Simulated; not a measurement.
Consider K.

Space group Pm-3m. This isn't the usual form at ambient conditions. The cell comes from a database of computed structures, not from a measurement.

```xyz
1
Lattice="4.3104 0.0000 0.0000 0.0000 4.3104 0.0000 0.0000 0.0000 4.3104" Properties=species:S:1:pos:R:3 pbc="T T T"
K     0.0000    0.0000    0.0000
```

Method: DFT LDA, scalar-relativistic, plane waves, PAW.

Q: What makes up the frontier states of this crystal?

A: The calculation finds no gap at the Fermi level.
The states at the Fermi level: K 4s (over 95 %) by Löwdin projection on a minimal orbital set.

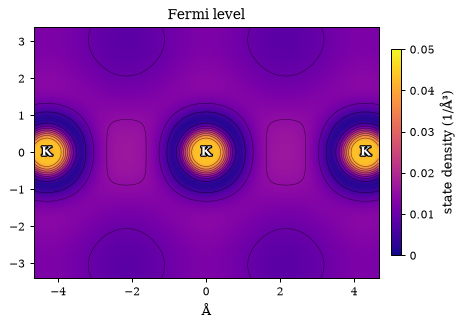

Computed densities of these states (window −0.25 to +0.25 eV about the Fermi level) on the (101) plane of the conventional cell.

The plotted fields are those of the smooth pseudo-waves, so they aren't physical inside the PAW spheres.

Cost of the run: 0.91 s on 1 thread of Intel(R) Xeon(R) 6975P-C (Granite Rapids), on a shared host, peak memory 0.33 GiB.
